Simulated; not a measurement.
```
CELL_PARAMETERS angstrom
3.65474 0.00000 0.00000
0.00000 3.65474 0.00000
0.00000 0.00000 10.75269
ATOMIC_POSITIONS crystal
Bi 0.00000 0.00000 0.35860
Bi 0.50000 0.50000 0.85860
Pb 0.00000 0.00000 0.63659
Pb 0.50000 0.50000 0.13659
Br 0.00000 0.00000 0.99647
Br 0.50000 0.50000 0.49647
O 0.00000 0.50000 0.25417
O 0.50000 0.00000 0.75417
O 0.50000 0.00000 0.25417
O 0.00000 0.50000 0.75417
```

Space group I4mm; a cell that goes back to a database of computed crystals (as listed there, or changed since), not necessarily the ambient phase; computed pressure about 43 GPa in this cell.

Theory: DFT PBEsol, scalar-relativistic, plane waves, PAW.

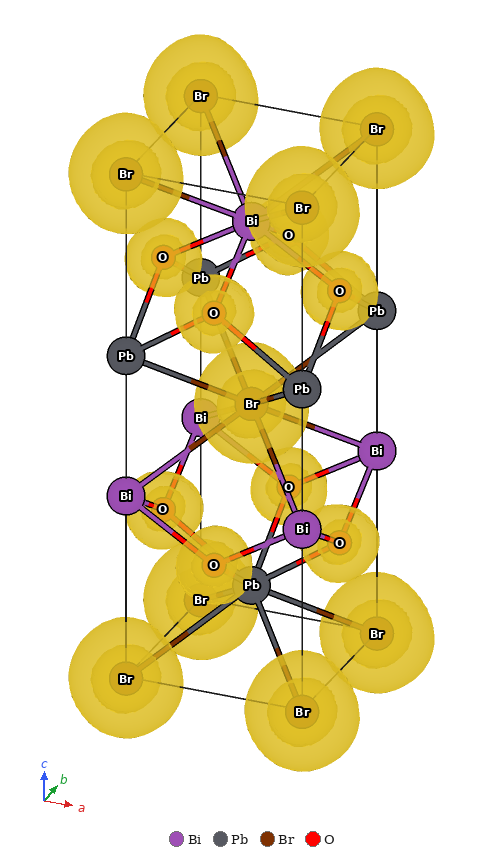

BiPbBrO2. Isosurface of the electron localisation function at 0.75 (yellow), seen at an oblique angle. Core shells and regions of very low density are left out. Sticks mark near contacts.

In a PAW calculation such maps are meaningful between the atoms, not at the nuclei.

> Identify the bonds, lone pairs and shells in this picture.

The ELF exceeds this value in two regions wrapped around Br (the valence shell of each) and four regions wrapped around O (the valence shell of each), counted in one cell of 10 atoms. Any copies at cell faces, edges or corners count once. Profiles from the grid: Bi–O (2.14 Å): the ELF peaks at about 0.80 in the valence shell of O, 0.6 Å from its nucleus, and drops to about 0.25 between the two atoms; no localised pair shows between them. Pb–O (2.22 Å): the ELF peaks at about 0.85 in the valence shell of O, 0.6 Å from its nucleus, and drops to about 0.20 between the two atoms.

> Does the calculation give a band gap?

It is gapped, with a Kohn–Sham gap of 1.5 eV at the computed k-points (the band edges may lie off the mesh, which would make the gap smaller).

Run time: a run of the PBEsol cell relaxation behind this (5 atoms in its input) took 71 s on 4 threads of Arm Neoverse N1, with a peak memory of 0.54 GiB. The command was `dft run input.yaml --threads 4 --pin off --max-ram 10240MiB --backend cpu --events-out ev --progress --plain --runs-dir out`. The host was shared, and the program was a development build.
